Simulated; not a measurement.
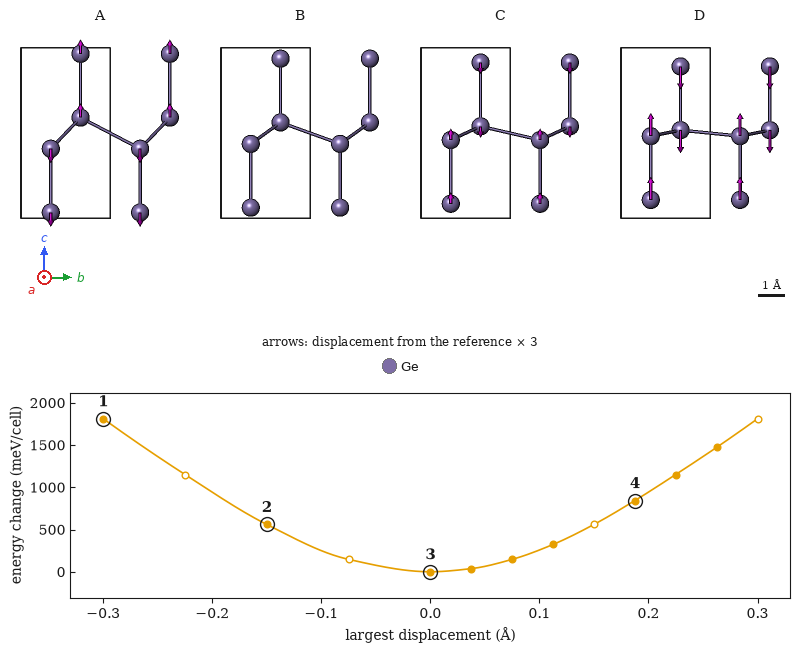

A scan of crystalline Ge (P6_3/mmc): a normal mode at the zone centre is frozen in with the cell fixed, the amplitude being the largest displacement of an atom. The frames are shuffled; the numbered points of the plot belong to them. Hollow markers are points alike by symmetry, not computed again. A ball-and-stick model of the cell of the calculation, repeated 2 × 2 × 1 with one cell outlined, seen along the a axis. Purple arrows: displacements from the reference.

Level of theory: DFT r2SCAN, scalar-relativistic, plane waves, PAW. Set-up: plane-wave cutoff 500 eV; k-point mesh 12 × 12 × 6; occupations gaussian; smearing width 0.03 eV; no spin polarisation. Energies (free energies at the smearing named) are counted from the relaxed crystal.

Which frame belongs to which numbered point?

Point 1 is frame D (the amplitude −0.30 Å, 1811 meV/cell); 2 is frame C (the amplitude −0.15 Å, 560 meV/cell); 3 is frame B (the amplitude 0.00 Å, 0 meV/cell); 4 is frame A (the amplitude 0.1875 Å, 842 meV/cell). The harmonic wavenumber of the mode is 223 cm⁻¹, a stable vibration. The lowest computed point lies at the amplitude 0.00 Å (0 meV/cell). The end points stand at 1811 meV/cell (−0.30 Å) and 1811 meV/cell (0.30 Å). The well is symmetric. At the highest point the shortest interatomic distance is 2.32 Å, against 2.45 Å in the reference. The distortion takes the space group from P6_3/mmc to P-3m1.

Wall times, where recorded: r2SCAN single point (9 runs, 4 atoms), 9.1 to 38 s each on 1 to 2 threads; r2SCAN phonon run, 2.4 min on 2 threads. They ran on Arm Neoverse V1 or Intel Xeon 6975P-C (Granite Rapids). Launch command of the longest: `dft run input.yaml --threads 2 --pin off --max-ram 5120MiB --backend cpu --events-out ev --progress --plain --runs-dir out`. This isn't a like-for-like benchmark. The hosts were shared, and the program was a development build.
